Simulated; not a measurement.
Start from this file.

```yaml
crystal:
  lattice:
    - [6.00431, 0.00000, 0.00000]
    - [0.00000, 6.00431, 0.00000]
    - [0.00000, 0.00000, 6.00431]
  atoms:
    - { symbol: Rb, position: [0.00000, 0.00000, 0.00000] }
    - { symbol: H, position: [0.50000, 0.00000, 0.00000] }
    - { symbol: Rb, position: [0.00000, 0.50000, 0.50000] }
    - { symbol: H, position: [0.50000, 0.50000, 0.50000] }
    - { symbol: Rb, position: [0.50000, 0.00000, 0.50000] }
    - { symbol: H, position: [0.00000, 0.00000, 0.50000] }
    - { symbol: Rb, position: [0.50000, 0.50000, 0.00000] }
    - { symbol: H, position: [0.00000, 0.50000, 0.00000] }
```

What crystal do these data define?

Answer. The material is RbH. The lattice is face-centred cubic and the space group Fm-3m (No. 225). Its structure type: rock salt (NaCl type). There are 8 atoms in the cell: 4 Rb, 4 H. The polyhedra are RbH6 octahedra; they share corners and edges. Around each Rb lie six H in an octahedral arrangement at 3.00 Å. About every H there are six Rb in an octahedral arrangement at 3.00 Å. The bonds build a three-dimensional framework.

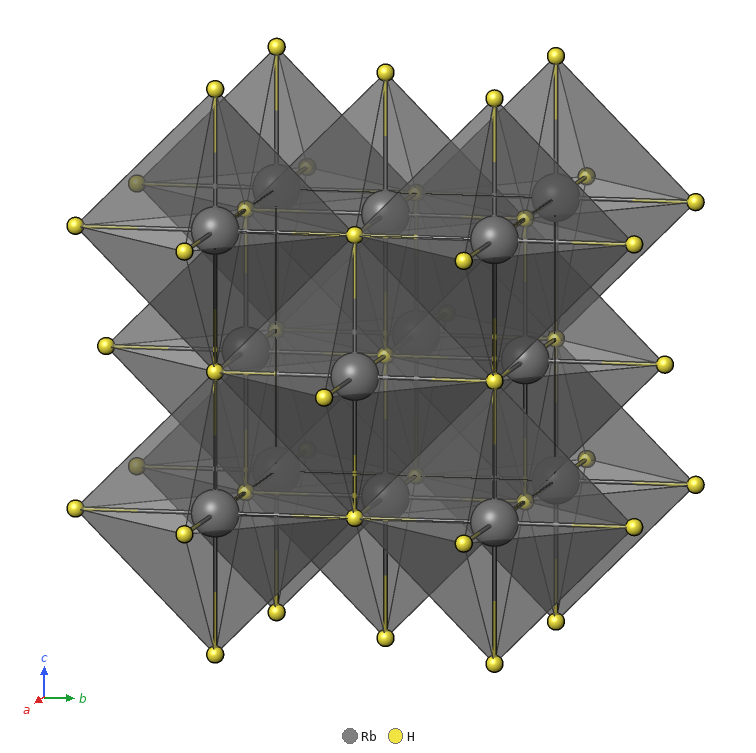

Polyhedral representation of a periodic structure, projected slightly off an axis. The lines enclose the conventional unit cell; boundary atoms appear with their images. Some neighbours outside the box are added. Colours: rubidium grey, hydrogen yellow.

The starting point was a structure as deposited in the Crystallography Open Database. Earlier steps of the study may have refined or changed the cell and positions. It went into a calculation with the program.

The PBE0 single point behind this (2 atoms in its input) took 19 s of wall time on 2 threads (processor not recorded). Command: `dft run input.yaml --threads 2 --pin off --max-ram 2211MiB --backend cpu --events-out ev --progress --plain --runs-dir out`. The program was a development build.
